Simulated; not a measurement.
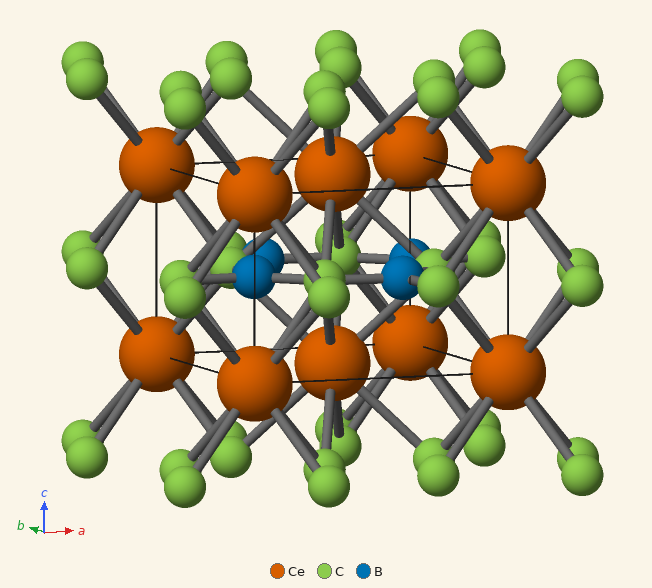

Shown here is a ball-and-stick view of the crystal, taken slightly off an axis. The frame is the simulation cell; atoms at its boundary are shown with their periodic copies. A few atoms beyond the faces are included.

Theory: DFT, PAW plane waves, PBE. Numerical settings: plane waves to 420 eV, k-points on a 4×4×6 grid, Fermi-Dirac smearing of 0.1 eV, no spin polarisation (a spin-restricted run, not always the ground state).

What does a Bader analysis give?

Ce +1.60 e; B +1.57 e; C -2.37 e.

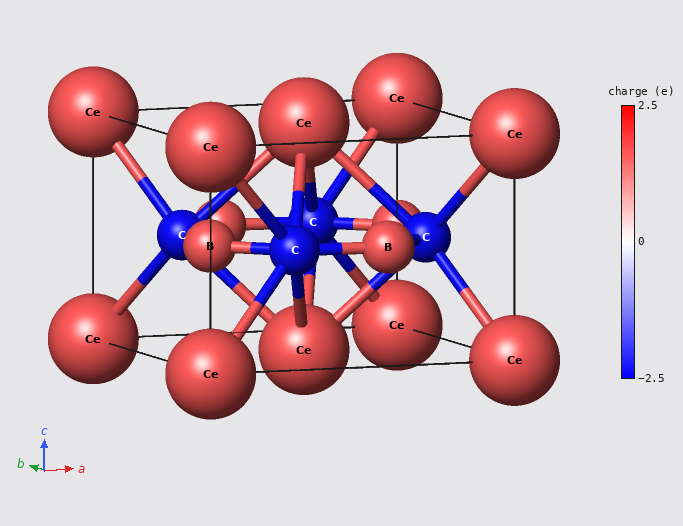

The atoms coloured by those charges.

The structure comes from a structure as deposited in the Crystallography Open Database, scaled to 99.8 % of the listed volume. This is the structure after a relaxation with DFT, PAW plane waves, PBE.

Timing: the run behind this (10 atoms in its input) took 2.7 min on 2 threads of Arm Neoverse N1, with a peak memory of 0.48 GiB. The host was shared, so the time is rough. The program was a development build.
